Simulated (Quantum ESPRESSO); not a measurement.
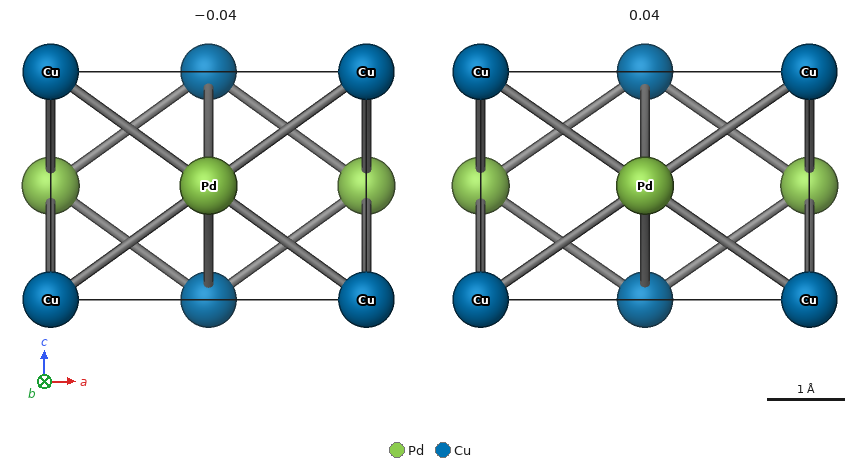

Solid CuPd (set up in Cmmm), held at several strains, with the atoms relaxed (per unit of the tabulated number the cell is strained by 0.5 along a, −0.5 along b). The picture shows the first and the last member. Style: ball-and-stick. Shown: the conventional cell (2 times the calculation's cell), along the b axis. Lengths and directions refer to the drawn axes.

Computed with Quantum ESPRESSO 7.5: PBEsol, GBRV 1.5 PBEsol. (plane-wave cutoff 761.9 eV; k-point mesh 9 × 9 × 9; occupations fermi-dirac; smearing width 0.05 eV; no spin polarisation)

```json
{"strain": "−0.04", "energy (meV/atom)": "6.26"}
{"strain": "−0.02", "energy (meV/atom)": "1.57"}
{"strain": "−0.01", "energy (meV/atom)": "?"}
{"strain": "0", "energy (meV/atom)": "0.00"}
{"strain": "0.01", "energy (meV/atom)": "0.40"}
{"strain": "0.02", "energy (meV/atom)": "1.57"}
{"strain": "0.04", "energy (meV/atom)": "6.26"}
```

**Fill in the missing row.**

A parabola through three neighbouring rows (−0.02, 0, 0.01) gives, with Lagrange weights, (0.3333)(1.57) + (1.0000)(0.00) + (−0.3333)(0.40) = 0.39 meV/atom. The calculation gives 0.40 meV/atom. The estimate is 0.01 meV/atom too low. From the first member to the last: Cu–Pd 2.622 → 2.553 Å, Cu–Pd 2.553 → 2.622 Å.

The whole series:

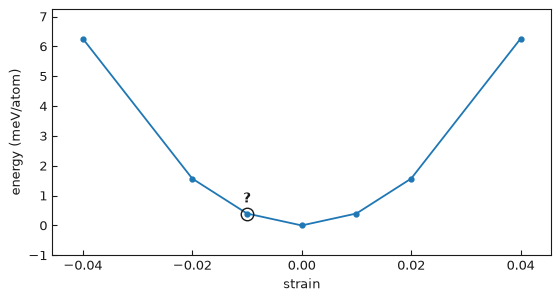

Whether another phase lies lower wasn't checked.

Cost: 7 timed runs behind this (PBEsol relaxation; inputs of 2 atoms) took 11 to 31 s of wall time each (median 29 s), on 2 MPI ranks of Arm Neoverse V2. Launch command: `OMP_NUM_THREADS=1 mpirun -n 2 pw.x -nk 2 -in pw.in > pw.out`. The hosts were shared with other jobs, which can slow a run.
